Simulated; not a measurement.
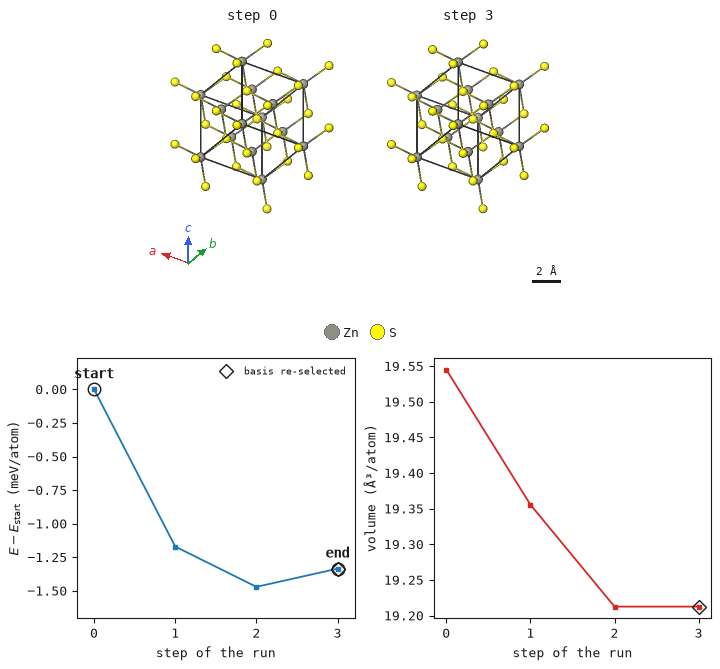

First and last geometry of a relaxation of crystalline ZnS (built on the database structure type), with the history of the run. A ball-and-stick model of the conventional cell (4 times the calculation's cell), seen from a free direction. Lengths and directions refer to the drawn axes.

Theory: DFT, PBEsol, plane waves, PAW.

The input:
```yaml
crystal:
  lattice:
    - [0.0, 2.6936828773, 2.6936828773]
    - [2.6936828773, 0.0, 2.6936828773]
    - [2.6936828773, 2.6936828773, 0.0]
  atoms:
    - { symbol: Zn, position: [0.0, 0.0, 0.0] }
    - { symbol: S, position: [0.25, 0.25, 0.25] }
kpoints:
  mp_grid: { grid: [6, 6, 6] }
hamiltonian:
  xc: pbesol
scf:
  occupations: { method: fermi_dirac, width: 0.03 }
relax:
  f_tol: 0.01
  cell: {}
  max_steps: 120
output:
  write_density: true
  write_potential: true
  elf: true
  volumetric_format: npy
```

Run as
```bash
dft run input.yaml --threads 2 --pin off --max-ram 2211MiB --backend cpu --events-out ev --progress --plain --runs-dir out
```

**Read the history and describe the run.**

It converged. The energy falls by 1.3 meV per atom in 2 accepted moves (3 points after the start). All forces vanish by symmetry, so only the cell relaxes. The pressure goes from −1.29 to 0.02 GPa. The SCF was repeated once at an unchanged geometry on a basis and grid sized afresh for the cell, which shifted the energy by 0.1 meV per atom at most. The atoms keep their places relative to the cell (all moves are under 0.005 Å). The volume changes by −1.7 %, with a = b = c 5.387 → 5.357 Å (−0.6 %). Among the contacts that change: Zn1–S2 2.333 → 2.319 Å. The space group stays F-43m (No. 216).

```json
{"step": "0", "E − E(0), meV/atom": "0.00", "pressure, GPa": "-1.29", "volume, Å³/atom": "19.545", "note": ""}
{"step": "1", "E − E(0), meV/atom": "-1.17", "pressure, GPa": "-0.56", "volume, Å³/atom": "19.356", "note": ""}
{"step": "2", "E − E(0), meV/atom": "-1.47", "pressure, GPa": "0.02", "volume, Å³/atom": "19.213", "note": ""}
{"step": "3", "E − E(0), meV/atom": "-1.33", "pressure, GPa": "0.02", "volume, Å³/atom": "19.213", "note": "same geometry, new basis"}
```

Timing: the PBEsol relaxation behind this (2 atoms in its input) took 2.4 s (wall time) on 2 threads of Intel Xeon Platinum 8488C (Sapphire Rapids), with a peak memory of 0.35 GiB. The host was shared, and the program was a development build.
